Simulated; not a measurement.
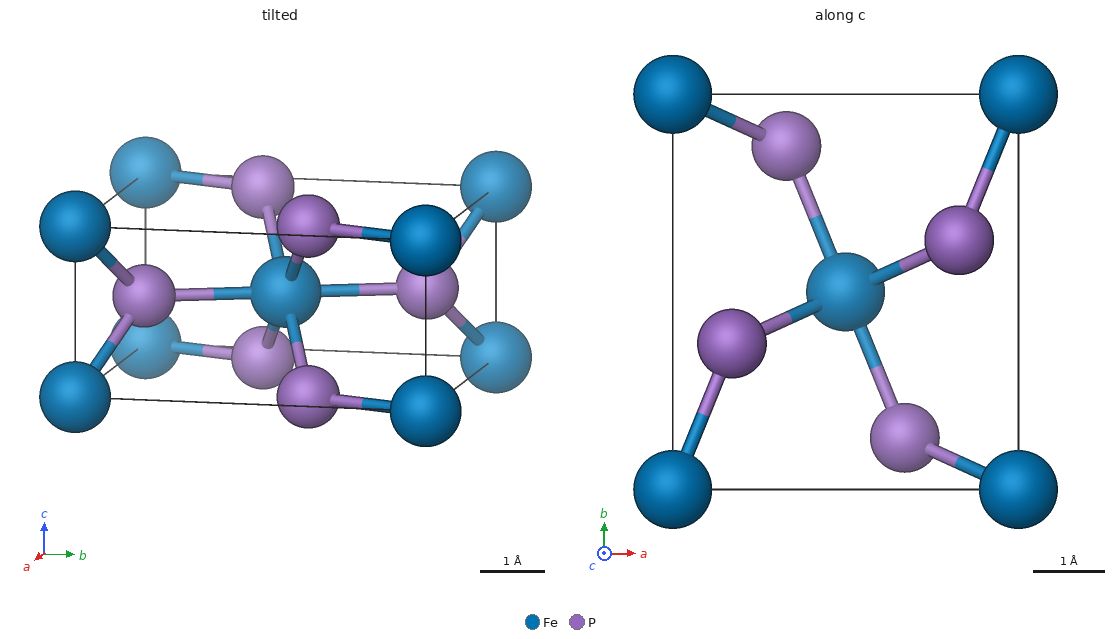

This ball-and-stick model is shown slightly off an axis and along the c axis. The lines enclose the conventional unit cell; boundary atoms appear with their images.

FeP₂, space group Pnnm (No. 58), a = 4.93 Å, b = 5.63 Å, c = 2.72 Å, α = 90.00°, β = 90.00°, γ = 90.00°.

Computational set-up: DFT, dielectric-dependent PBE0 (fraction 1/eps_inf of PBE), plane waves, PAW, a cutoff energy of 420 eV, k-grid 4×4×6, no spin polarisation (a spin-restricted run, not always the ground state).

**What is the band gap, if any?**

A semiconductor at this level, with a gap of 0.74 eV, indirect; the smallest direct gap is 1.02 eV.

**Would the cell expand or shrink if it could?**

The computed pressure is 0.7 GPa (compressed: it would expand). The stress isn't hydrostatic: its largest component is 1.7 GPa in size.

The structure was taken from a structure listed in the Materials Project. Earlier steps of the study, as a rule a relaxation of our own, may have changed the cell and positions, so they can lie some per cent off the listed ones. It was the input of a calculation with the program.

Cost: the run behind this (6 atoms in its input) took 2.5 min on 4 threads of Arm Neoverse V1, with a peak memory of 2.3 GiB. The command was `dft run input.yaml --threads 4 --pin off --max-ram 5529MiB --backend cpu --events-out ev --progress --plain --runs-dir out`. The host was shared, and the program was a development build.
